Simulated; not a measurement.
## Run report: MgCd23Te24 (charge −1), single-point calculation (part 2 of 2)

Continued. System: MgCd23Te24 (defect cell, 48 atoms in the cell, total charge −1). Method: DFT PBE, scalar-relativistic, plane waves, PAW, spin-polarised; cutoff 420 eV, 1×1×1 k-mesh, Gaussian smearing of 0.05 eV, collinear spins. The structure derives from a Materials Project entry.

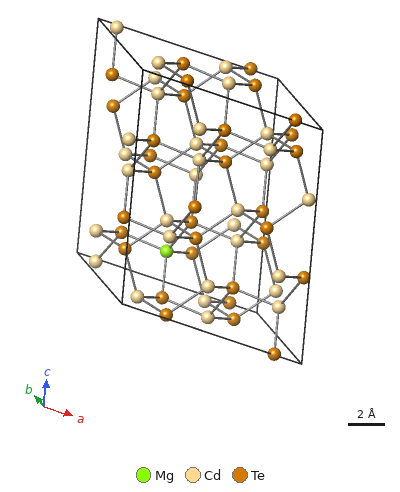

Fig. 1: The structure (ball-and-stick view of the cell of the calculation, seen slightly off an axis).

Output, continued:
```
Per-site moments (μB) at R_I (Å): [(3.4405189223583396e-6, 1.161060517065276), (3.990251893453618e-6, 1.177714516034769), (3.4607162989965036e-6, 1.1793873263627945), (3.435759357980614e-6, 1.1770297369713865), (3.493233182061053e-6, 1.1779969268077892), (3.525089332337166e-6, 1.1771200433057976), (3.854863908292573e-6, 1.1774174630763001), (3.854116649719339e-6, 1.1774174409777813), (3.494539105268122e-6, 1.17812766706557), (3.5230916987827173e-6, 1.1770566810883853), (3.4367768299874977e-6, 1.1770129773188307), (3.461469937411042e-6, 1.1794958574642238), (3.745604414354215e-6, 1.1793688359247045), (3.723171237944791e-6, 1.178356310188797), (3.7370183239181207e-6, 1.1773922031142556), (3.7249203531643974e-6, 1.177770848898303), (4.059398354324667e-6, 1.1774684066756138), (4.0628733466095005e-6, 1.17745450393928), (4.0611832037318326e-6, 1.1774289522613142), (4.060085180358083e-6, 1.177225551883828), (4.05919171757502e-6, 1.177464106488428), (4.061443339556703e-6, 1.177349232769703), (3.724381985583267e-6, 1.1778254986666228), (3.7382900731748887e-6, 1.17744230142903), (2.0499132771111254e-7, 1.177714516034769), (2.093904279657425e-6, 1.161060517065276), (1.282959118183348e-7, 1.1770297369713865), (2.170058776326195e-6, 1.16864836782646), (2.400146342518913e-7, 1.1771200433057976), (1.405683092005969e-7, 1.1779969268077892), (1.7032016106164084e-7, 1.1774174409777813), (1.6875859301939448e-7, 1.1774174630763001), (2.3944869425981615e-7, 1.1770566810883853), (1.392679009982669e-7, 1.17812766706557), (2.1710056721370244e-6, 1.1685640615291235), (1.3122352522230314e-7, 1.1770129773188307), (3.346009893263176e-7, 1.178356310188797), (2.4850349001296108e-6, 1.1679973869056846), (1.9136544595062867e-7, 1.177770848898303), (2.1388790166371347e-7, 1.1773922031142556), (2.642441857455542e-7, 1.17745450393928), (2.4604437363993935e-7, 1.1774684066756138), (2.981370826455054e-7, 1.177225551883828), (2.9718524984097153e-7, 1.1774289522613142), (2.6706398633847994e-7, 1.177349232769703), (2.4553190797768104e-7, 1.177464106488428), (2.1388201543118748e-7, 1.17744230142903), (1.8846751669178407e-7, 1.1778254986666228)]
Free energy (F): -359310.288262 eV
Harris-Foulkes:  -359310.288262 eV  (|F-HF|=1.28e-9)
Internal energy: -359310.260053 eV  (E = F + TS)
E sigma→0 (E₀):  -359310.274158 eV
Entropy (-TS):   -0.028209 eV (-0.588 meV/atom)
Fermi energy:    7.103587 eV
--- Per-component energies (eV) ---
  E_band       = -19475.674719
  E_kinetic    = 16010.880775
  E_local      = -132172.036986  (includes V_loc(G=0)·N_el)
  E_nonlocal   = -6578.322810
  E_hartree    = 66240.430915
  E_xc         = -7071.783023
  E_vxc        = -7626.516539  (∫ρ·V_xc dr)
  E_paw        = -206114.933686  (= ΣΔE_a)
  E_vpaw       = -21590.536623  (= ΣTr[D̂ρ^β])
  E_aug_tail   = -0.003760  (compensation charges beyond the density's cutoff)
  E_ewald      = -89624.491478
  E_smearing   = -0.028209  (= −TS)
  E_closure    = 0.000000  (closes the sum)
  E_deformation_potential = -11.729606  (in the stress; not in F)
  Σ components = -359310.288262   (vs F -359310.288262, Δ=0.00e0)
--- Forces (eV/Å), atoms counted from 1 ---
  atom   1  Mg     0.00023183     0.00504295     0.01033067
  atom   2  Cd     0.00055845     0.00070057     0.01490419
  atom   3  Cd    -0.00253274     0.00509690     0.01186483
  atom   4  Cd     0.00611364     0.00424604     0.00971698
  atom   5  Cd    -0.00049047     0.00439972     0.01109662
  atom   6  Cd     0.00272168     0.00019506     0.00912553
  atom   7  Cd    -0.00206510     0.00513778     0.00840407
  atom   8  Cd     0.00293327     0.00526599     0.00938452
  atom   9  Cd    -0.00030181     0.00333435     0.01046201
  atom  10  Cd    -0.00219080    -0.00030206     0.01110897
  atom  11  Cd    -0.00687200     0.00493727     0.01004426
  atom  12  Cd     0.00311766     0.00452938     0.01049664
  atom  13  Cd    -0.00091387    -0.00532598     0.00596375
  atom  14  Cd    -0.00021395    -0.00063643    -0.00504555
  atom  15  Cd     0.00325094    -0.00252322     0.00248926
  atom  16  Cd    -0.00410962    -0.00338867    -0.00334290
  atom  17  Cd    -0.00111021    -0.00586593     0.00489879
  atom  18  Cd    -0.00016380    -0.00324916    -0.00053291
  atom  19  Cd     0.00258641    -0.00396032     0.00033822
  atom  20  Cd    -0.00216236    -0.00512243     0.00185984
  atom  21  Cd     0.00004830    -0.00611580     0.00517974
  atom  22  Cd     0.00068992    -0.00409190    -0.00065847
  atom  23  Cd     0.00405888    -0.00240528    -0.00210891
  atom  24  Cd    -0.00310987    -0.00200026     0.00184796
  atom  25  Te    -0.00035621    -0.00144229    -0.00990052
  atom  26  Te     0.00025810     0.00619806     0.00005344
  atom  27  Te    -0.00037022    -0.00001371    -0.00854827
  atom  28  Te    -0.00740579    -0.00510731     0.00188380
  atom  29  Te     0.00054776    -0.00107173    -0.00750327
  atom  30  Te    -0.00119971    -0.00262698    -0.00334837
  atom  31  Te    -0.00126323    -0.00320523    -0.00386279
  atom  32  Te     0.00092465    -0.00233953    -0.00498019
  atom  33  Te    -0.00071181    -0.00251329    -0.00797642
  atom  34  Te     0.00075642    -0.00116315    -0.00237882
  atom  35  Te     0.00668112    -0.00436052     0.00001567
  atom  36  Te     0.00050174    -0.00019979    -0.00756361
  atom  37  Te     0.00044095     0.00204107    -0.01294544
  atom  38  Te     0.00041956     0.00100817    -0.01813273
  atom  39  Te     0.00352266    -0.00037156    -0.00337067
  atom  40  Te    -0.00052921     0.00398184    -0.00597065
  atom  41  Te     0.00233500     0.00037968    -0.00266189
  atom  42  Te     0.00000142     0.00247896    -0.00897973
  atom  43  Te    -0.00072757     0.00149699    -0.00624612
  atom  44  Te     0.00098607     0.00153339    -0.00432238
  atom  45  Te    -0.00252921     0.00069827    -0.00347037
  atom  46  Te    -0.00044302     0.00250621    -0.00835286
  atom  47  Te     0.00130286     0.00348133    -0.00542749
  atom  48  Te    -0.00321554     0.00072455    -0.00385091
  max |Σ_I F_I| component: 1.25e-5 eV/Å
--- Band table (eV) ---
  k-point 0 ↑: bands = ["-95.5256", "-95.5256", "-95.5241", "-95.5239", "-95.5232", "-95.5231", "-95.5218", "-95.5217", "-95.5158", "-95.5157", ... 304 levels left out ..., "-1.4056", "-1.4043", "-1.4040", "-1.4030", "-1.4004", "-1.3978", "-1.3975", "-1.3967", "-1.3965", "-1.3958", "-1.3945", "-1.3920", "-1.3917", "-1.3907", "-1.3887", "-1.3861", "-1.3853", "-1.3757", "-1.3753", "-1.3730", "-1.2885", "-1.2823", "-1.2573", "-1.2359", "-1.2356", "-1.2318", "-1.2318", "-1.2302", "-1.1403",
      "-1.1173", "-1.1169", "-1.0748", "-1.0659", "-1.0559", "-1.0118", "-1.0090", "-1.0064", "-0.9805", "-0.9793", "-0.9773", "-0.9591", "2.4125", "2.4261", "2.4361", "2.4416", "2.4448", "2.4953", "2.6123", "2.6382", "2.7592", "2.7660", "2.7755", "2.8498", "2.9914", "3.1663", "3.1730", "3.1896", "3.2013", "3.2016", "3.2060", "3.2073", "3.4513", "3.7608", "3.7611", "3.9584", "4.0338", "4.0699", "4.1792", "4.1965",
      "4.7222", "4.7255", "4.7286", "4.7403", "4.7495", "4.8722", "4.8753", "4.8949", "4.8955", "5.1071", "5.1379", "5.1392", "5.1611", "5.1621", "5.1649", "5.1705", "5.1710", "5.1983", "5.2117", "5.2174", "5.2231", "5.2264", "5.2354", "5.2521", "5.2708", "5.2717", "5.3100", "5.3173", "5.3221", "5.3312", "5.3358", "5.3359", "5.3384", "5.3425", "5.7037", "5.7242", "5.7495", "5.7906", "5.7979", "5.8361",
      "5.8548", "6.4072", "6.4195", "6.4527", "7.1036", "8.0150", "8.7027", "8.7061", "8.7190", "8.7574", "8.8691", "8.9894", "9.0970", "9.1429", "9.4275", "9.4404", "9.4460", "9.4551", "9.4562", "9.4598", "9.4629", "9.6154", "9.7108", "9.8610", "9.9593", "9.9605", "10.2744", "10.3065", "10.3398", "10.3399", "10.3889", "10.4011", "10.4096", "10.5099", "10.6076", "10.6500", "10.6573", "10.6778", "10.6845", "10.6877",
      "10.6979", "10.7007", "10.7138", "10.7373", "10.8333", "10.9613", "11.0049", "11.0072", "11.0924", "11.3028", "11.5964", "11.7339", "11.7596", "11.7675", "11.7832", "11.8048", "11.8052", "11.8085", "11.8440", "11.8679", "11.8837", "12.0037", "12.0712", "12.0795", "12.1088", "12.1576", "12.6286", "12.6480", "12.6906", "12.6943", "12.7094", "12.7129", "12.7221", "12.7321", "12.7395", "12.7494", "12.7550", "12.7572", "12.7632", "12.7999",
      "12.8212", "12.8489", "12.8535", "12.8712", "12.8747", "13.0071", "13.0336", "13.0916", "13.1146", "13.1283", "13.1298"]
  k-point 0 ↓: bands = ["-95.5256", "-95.5256", "-95.5241", "-95.5239", "-95.5232", "-95.5231", "-95.5219", "-95.5217", "-95.5158", "-95.5157", ... 304 levels left out ..., "-1.4056", "-1.4043", "-1.4040", "-1.4030", "-1.4004", "-1.3978", "-1.3975", "-1.3967", "-1.3965", "-1.3958", "-1.3945", "-1.3920", "-1.3917", "-1.3907", "-1.3887", "-1.3861", "-1.3852", "-1.3757", "-1.3753", "-1.3730", "-1.2885", "-1.2823", "-1.2573", "-1.2359", "-1.2356", "-1.2318", "-1.2318", "-1.2302", "-1.1403",
      "-1.1173", "-1.1169", "-1.0748", "-1.0659", "-1.0559", "-1.0118", "-1.0089", "-1.0064", "-0.9805", "-0.9793", "-0.9773", "-0.9591", "2.4126", "2.4261", "2.4361", "2.4416", "2.4448", "2.4954", "2.6123", "2.6382", "2.7592", "2.7660", "2.7755", "2.8498", "2.9914", "3.1663", "3.1730", "3.1896", "3.2013", "3.2016", "3.2060", "3.2073", "3.4513", "3.7608", "3.7611", "3.9585", "4.0338", "4.0699", "4.1792", "4.1965",
      "4.7222", "4.7255", "4.7287", "4.7403", "4.7495", "4.8722", "4.8753", "4.8949", "4.8955", "5.1071", "5.1379", "5.1392", "5.1611", "5.1621", "5.1649", "5.1705", "5.1710", "5.1983", "5.2117", "5.2174", "5.2231", "5.2264", "5.2354", "5.2521", "5.2708", "5.2717", "5.3100", "5.3173", "5.3221", "5.3312", "5.3358", "5.3359", "5.3384", "5.3425", "5.7037", "5.7242", "5.7495", "5.7906", "5.7979", "5.8361",
      "5.8548", "6.4072", "6.4195", "6.4527", "7.1036", "8.0150", "8.7027", "8.7061", "8.7190", "8.7574", "8.8691", "8.9894", "9.0970", "9.1429", "9.4275", "9.4404", "9.4460", "9.4552", "9.4562", "9.4598", "9.4629", "9.6154", "9.7108", "9.8610", "9.9593", "9.9605", "10.2744", "10.3065", "10.3398", "10.3400", "10.3889", "10.4011", "10.4096", "10.5099", "10.6076", "10.6500", "10.6573", "10.6778", "10.6845", "10.6877",
      "10.6979", "10.7007", "10.7138", "10.7373", "10.8333", "10.9613", "11.0049", "11.0072", "11.0925", "11.3028", "11.5964", "11.7339", "11.7596", "11.7675", "11.7832", "11.8048", "11.8052", "11.8085", "11.8440", "11.8679", "11.8837", "12.0038", "12.0712", "12.0795", "12.1088", "12.1576", "12.6286", "12.6481", "12.6906", "12.6943", "12.7095", "12.7129", "12.7221", "12.7321", "12.7395", "12.7494", "12.7550", "12.7572", "12.7632", "12.7999",
      "12.8212", "12.8489", "12.8535", "12.8712", "12.8747", "13.0071", "13.0336", "13.0916", "13.1146", "13.1283", "13.1298"]
--- Löwdin populations: 48 sites ---
  site symbol       q [e]    m [muB]
     0     Mg      8.6985     0.0000
     1     Cd     18.8923     0.0000
     2     Cd     18.8909     0.0000
     3     Cd     18.8899     0.0000
     4     Cd     18.8909     0.0000
     5     Cd     18.8901     0.0000
     6     Cd     18.8916     0.0000
     7     Cd     18.8916     0.0000
     8     Cd     18.8909     0.0000
     9     Cd     18.8900     0.0000
    10     Cd     18.8899     0.0000
    11     Cd     18.8909     0.0000
    12     Cd     18.8917     0.0000
    13     Cd     18.8915     0.0000
    14     Cd     18.8915     0.0000
    15     Cd     18.8912     0.0000
    16     Cd     18.8926     0.0000
    17     Cd     18.8924     0.0000
    18     Cd     18.8926     0.0000
    19     Cd     18.8926     0.0000
    20     Cd     18.8926     0.0000
    21     Cd     18.8923     0.0000
    22     Cd     18.8912     0.0000
    23     Cd     18.8914     0.0000
    24     Te     16.9378    -0.0000
    25     Te     17.0003     0.0000
    26     Te     16.9368    -0.0000
    27     Te     16.9994     0.0000
    28     Te     16.9376    -0.0000
    29     Te     16.9383    -0.0000
    30     Te     16.9378    -0.0000
    31     Te     16.9378    -0.0000
    32     Te     16.9376    -0.0000
    33     Te     16.9383    -0.0000
    34     Te     16.9995     0.0000
    35     Te     16.9367    -0.0000
    36     Te     16.9395    -0.0000
    37     Te     16.9996     0.0000
    38     Te     16.9380    -0.0000
    39     Te     16.9379    -0.0000
    40     Te     16.9378    -0.0000
    41     Te     16.9380    -0.0000
    42     Te     16.9381    -0.0000
    43     Te     16.9381    -0.0000
    44     Te     16.9378    -0.0000
    45     Te     16.9380    -0.0000
    46     Te     16.9379    -0.0000
    47     Te     16.9381    -0.0000
  spilling = 0.005898 (of n_electrons = 855.000000)
--- Bader charges: 48 sites ---
  site symbol  charge [e]  shift [e]    m [muB]
     0     Mg      1.5255     0.0004     0.0000
     1     Cd      0.5125     0.0005     0.0000
     2     Cd      0.5149     0.0005     0.0000
     3     Cd      0.5154     0.0005     0.0000
     4     Cd      0.5145     0.0005     0.0000
     5     Cd      0.5148     0.0005     0.0000
     6     Cd      0.5130     0.0005     0.0000
     7     Cd      0.5130     0.0005     0.0000
     8     Cd      0.5145     0.0005     0.0000
     9     Cd      0.5148     0.0005     0.0000
    10     Cd      0.5154     0.0005     0.0000
    11     Cd      0.5149     0.0005     0.0000
    12     Cd      0.5143     0.0005     0.0000
    13     Cd      0.5132     0.0005     0.0000
    14     Cd      0.5141     0.0005     0.0000
    15     Cd      0.5137     0.0005     0.0000
    16     Cd      0.5119     0.0005     0.0000
    17     Cd      0.5119     0.0005     0.0000
    18     Cd      0.5120     0.0005     0.0000
    19     Cd      0.5120     0.0005     0.0000
    20     Cd      0.5118     0.0005     0.0000
    21     Cd      0.5119     0.0005     0.0000
    22     Cd      0.5137     0.0005     0.0000
    23     Cd      0.5140     0.0005     0.0000
    24     Te     -0.5553     0.0005     0.0000
    25     Te     -0.8136     0.0002     0.0000
    26     Te     -0.5538     0.0005     0.0000
    27     Te     -0.8075     0.0002     0.0000
    28     Te     -0.5553     0.0005     0.0000
    29     Te     -0.5547     0.0005     0.0000
    30     Te     -0.5545     0.0005     0.0000
    31     Te     -0.5544     0.0005     0.0000
    32     Te     -0.5553     0.0005     0.0000
    33     Te     -0.5547     0.0005     0.0000
    34     Te     -0.8076     0.0002     0.0000
    35     Te     -0.5537     0.0005     0.0000
    36     Te     -0.5582     0.0005     0.0000
    37     Te     -0.8089     0.0002     0.0000
    38     Te     -0.5554     0.0005     0.0000
    39     Te     -0.5553     0.0005     0.0000
    40     Te     -0.5551     0.0005     0.0000
    41     Te     -0.5547     0.0005     0.0000
    42     Te     -0.5546     0.0005     0.0000
    43     Te     -0.5547     0.0005     0.0000
    44     Te     -0.5551     0.0005     0.0000
    45     Te     -0.5547     0.0005     0.0000
    46     Te     -0.5552     0.0005     0.0000
    47     Te     -0.5555     0.0005     0.0000
  estimated error of the sums over rays = 3.2e-4 e
```

The run behind this (48 atoms in its input) took 2.7 min of wall time on 8 threads of Arm Neoverse N1, with a peak memory of 4.5 GiB. Launch command: `dft run input.yaml --threads 8 --pin off --max-ram 16384MiB --backend cpu --events-out ev --progress --plain --runs-dir out`. The host was shared, so the time is rough. The program was a development build.
